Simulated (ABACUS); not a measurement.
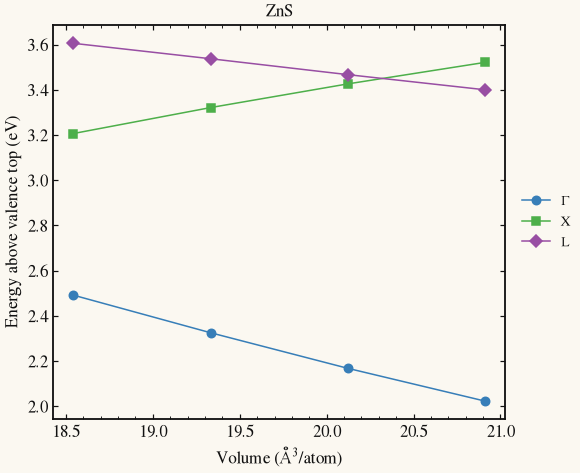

Lowest conduction level at each named k point, counted from the valence-band top at Γ.

System: zincblende ZnS, space group F-43m (No. 216), 2 atoms in the primitive cell. The cell is scaled uniformly. Level of theory: revTPSS, SG15 ONCV 1.2 PBE, no spin polarisation, no spin-orbit coupling, 6×6×6 k mesh, 1320 eV cutoff, Fermi-Dirac smearing of 0.05 eV; code ABACUS 3.10.1.

How does each level move from 18.54 Å³/atom to 20.91 Å³/atom?

Γ falls by 0.47 eV, X rises by 0.31 eV and L falls by 0.21 eV.

Which of these conduction levels is lowest, and does that change?

The lowest is the one at Γ, over the whole range, so among these points the gap stays direct.

What are the deformation potentials dE/d ln V?

Straight lines against ln V have slopes of −3.9 eV at Γ, +2.6 eV at X and −1.7 eV at L.

The values:
```
       volume  Γ (eV)  X (eV)  L (eV)
18.54 Å³/atom    2.49    3.21    3.61
19.33 Å³/atom    2.33    3.32    3.54
20.12 Å³/atom    2.17    3.43    3.47
20.91 Å³/atom    2.02    3.52    3.40
```

The potentials were made for another functional. LDA, GGA and most meta-GGA functionals understate gaps.

Run times: 4 timed runs behind this (revTPSS equation of state; inputs of 2 atoms) needed 23 to 25 s of wall time each, on 4 MPI ranks of Intel Xeon Platinum 8488C (Sapphire Rapids). The hosts were shared with other jobs, which can slow a run.
